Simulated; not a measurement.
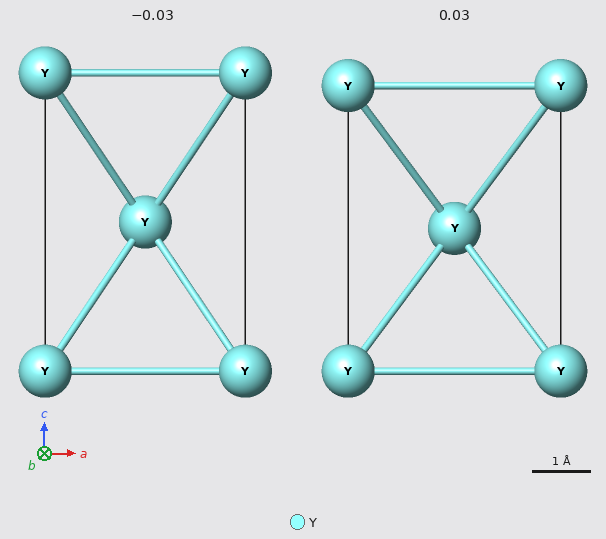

A crystal of Y (set up in Fm-3m), under uniaxial strain along a (b, c relaxed, atoms fixed by symmetry), with energies (extrapolated to zero smearing) counted from the relaxed crystal, which is the row at zero; the cubic crystal is set up in a tetragonal cell with a = a(cubic)/√2 and c = a(cubic). The picture shows the first and the last member. A ball-and-stick model of the cell of the calculation, seen along the b axis.

Computed with an electronic-structure code: DFT r2SCAN, scalar-relativistic, plane waves, PAW. Settings: plane-wave cutoff 500 eV; k-point mesh 14 × 14 × 10; occupations gaussian; smearing width 0.1 eV; no spin polarisation; force threshold 0.008 eV/Å.

```json
{"strain": "−0.03", "energy (meV/atom)": "4.70", "a (Å)": "3.499", "b (Å)": "3.590", "c (Å)": "5.212"}
{"strain": "−0.02", "energy (meV/atom)": "?", "a (Å)": "?", "b (Å)": "?", "c (Å)": "?"}
{"strain": "−0.01", "energy (meV/atom)": "0.41", "a (Å)": "3.571", "b (Å)": "3.600", "c (Å)": "5.140"}
{"strain": "0.0", "energy (meV/atom)": "0.00", "a (Å)": "3.607", "b (Å)": "3.607", "c (Å)": "5.101"}
{"strain": "0.01", "energy (meV/atom)": "0.62", "a (Å)": "3.643", "b (Å)": "3.611", "c (Å)": "5.067"}
{"strain": "0.02", "energy (meV/atom)": "2.17", "a (Å)": "3.679", "b (Å)": "3.615", "c (Å)": "5.030"}
{"strain": "0.03", "energy (meV/atom)": "4.53", "a (Å)": "3.715", "b (Å)": "3.621", "c (Å)": "4.991"}
```

### One row is withheld. What does the calculation give there?

A parabola through three neighbouring rows (−0.03, −0.01, 0.0) gives, with Lagrange weights, (0.3333)(4.70) + (1.0000)(0.41) + (−0.3333)(0.00) = 1.98 meV/atom. The calculation gives 1.95 meV/atom (a = 3.535 Å, b = 3.595 Å, c = 5.176 Å). The estimate is 0.03 meV/atom too high. From the first member to the last: Y–Y 3.499 → 3.715 Å, Y–Y 3.590 → 3.621 Å, Y–Y 3.616 → 3.600 Å.

The whole series:

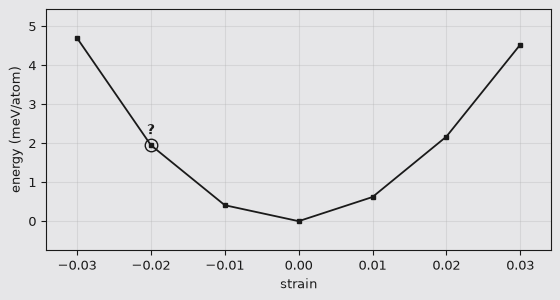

Whether another phase lies lower wasn't checked.

Wall time of the runs with 2 atoms in the input, where recorded: r2SCAN single point, 21 s on one thread of Arm Neoverse V2; r2SCAN cell relaxation (6 runs), 4.7 to 5.6 min each on one thread of Arm Neoverse V1. Launch command: `dft run input.yaml --threads 1 --pin off --max-ram 2560MiB --backend cpu --events-out ev --progress --plain --runs-dir out`. Each time covers all that its run computed. The hosts were shared with other jobs. The program was a development build.
